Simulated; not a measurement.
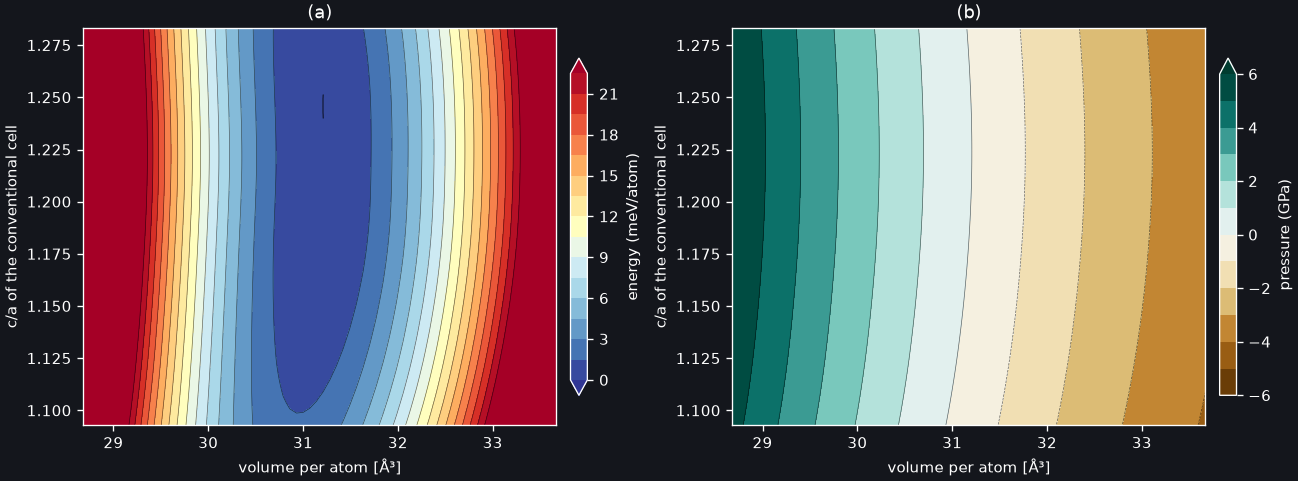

Te (R-3m, No. 166; 1 atom in the cell). 
- The energy is mapped over volume and the cell's shape.
- The first coordinate is: volume per atom; the second: c/a of the conventional cell.
- Nothing is relaxed (symmetry fixes all fractional coordinates).
- The grid has 7 × 7 points.
- Points are written as (first, second).
- Energies are in meV/atom, from the lowest grid point.
- These are results of DFT PBEsol, scalar-relativistic, plane waves, PAW, not measurements. Settings: cutoff 420 eV, k-mesh 15×15×15, gaussian smearing 0.15 eV, no spin polarisation.

Panel (a) is the energy; panel (b) is the computed pressure, in GPa.

Drawn: filled contours, one colour for all values above the top of the scale. Between grid points the surface is interpolated.

Question: How does the pressure vary over the map, and what is it at the lowest grid point?

Answer: It runs from −4.1 GPa at (33.67 Å³, 1.093) to 6.0 GPa at (28.68 Å³, 1.216). At the lowest grid point, (31.18 Å³, 1.249), it is 0.0 GPa. The pressure is minus the slope of the energy with volume, so it vanishes at the true minimum, which need not be a grid point.

```
c/a of the conventional cell ↓, volume per atom →  28.68  29.51  30.35  31.18  32.01  32.84  33.67
                                            1.283    5.9    3.6    1.6    0.0   −1.5   −2.7   −3.8
                                            1.249    6.0    3.7    1.7    0.0   −1.4   −2.7   −3.7
                                            1.216    6.0    3.7    1.7    0.1   −1.4   −2.6   −3.7
                                            1.184    5.9    3.7    1.7    0.0   −1.4   −2.7   −3.7
                                            1.153    5.8    3.5    1.6   −0.1   −1.5   −2.8   −3.8
                                            1.123    5.6    3.3    1.4   −0.3   −1.7   −2.9   −3.9
                                            1.093    5.3    3.1    1.2   −0.5   −1.9   −3.1   −4.1
```

Time and hardware: the run behind this took 10 min of wall time on one thread of Arm Neoverse N1. Launch command: `dft run input.yaml --threads 1 --pin off --max-ram 2048MiB --backend cpu --events-out ev --progress --plain --runs-dir out`. The host was shared with other jobs. The program was a development build.
